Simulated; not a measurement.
System: CoSi, space group Pm-3m (No. 221).

Starting cell:
```
CELL_PARAMETERS angstrom
2.78594 0.00000 0.00000
0.00000 2.78594 0.00000
0.00000 0.00000 2.78594
ATOMIC_POSITIONS crystal
Co 0.00000 0.00000 0.00000
Si 0.50000 0.50000 0.50000
```

Calculation: third-order Birch-Murnaghan fit to density functional energies at scaled volumes of the given relaxed cell, shape and atoms relaxed at each volume (as far as symmetry leaves them free); energies count from the fitted minimum; plane waves with PAW datasets, Γ-centred k mesh. Level: PBE, collinear spin. The state reached is ferromagnetic.

- wave cutoff: 420 eV
- k mesh: 16×16×16
- occupations: Gaussian
- smearing width: 0.1 eV

What does the calculation give for the energy above the minimum against volume? The volume takes the values 10.163, 10.487, 10.812, 11.136, 11.460 Å³/atom.

A third-order Birch–Murnaghan fit gives V0 = 10.82 Å³/atom, B0 = 196 GPa and B′ = 4.0. The energy above the minimum is 26.8 meV/atom at volume 10.163 Å³/atom and 21.3 meV/atom at 11.460 Å³/atom; the lowest computed point is at volume 10.812 Å³/atom (0.1 meV/atom). The solid is metallic at every point.

```json
{"volume (Å³/atom)": "10.163", "energy above the minimum (meV/atom)": "26.8"}
{"volume (Å³/atom)": "10.487", "energy above the minimum (meV/atom)": "6.4"}
{"volume (Å³/atom)": "10.812", "energy above the minimum (meV/atom)": "0.1"}
{"volume (Å³/atom)": "11.136", "energy above the minimum (meV/atom)": "5.4"}
{"volume (Å³/atom)": "11.460", "energy above the minimum (meV/atom)": "21.3"}
```

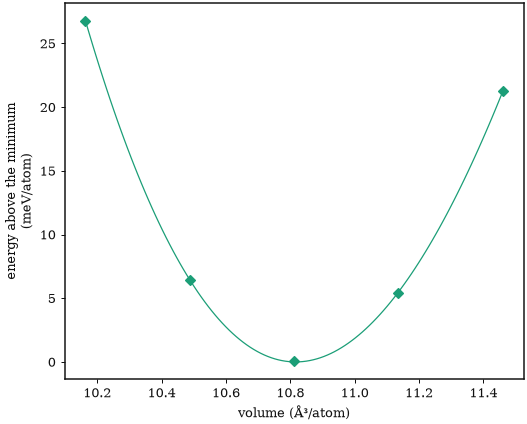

Wall time of the runs with 2 atoms in the input, where recorded: PBE single point (4 runs), 10 to 12 s each on one thread (processor not recorded); PBE cell relaxation, 22 s on 2 threads of AMD EPYC 7B13 (Zen 3). Launch command of the longest: `dft run input.yaml --threads 2 --pin off --max-ram 5120MiB --backend cpu --events-out ev --progress --plain --runs-dir out`. The times give a sense of scale, and aren't a controlled comparison. Some hosts were shared with other jobs. The program was a development build.
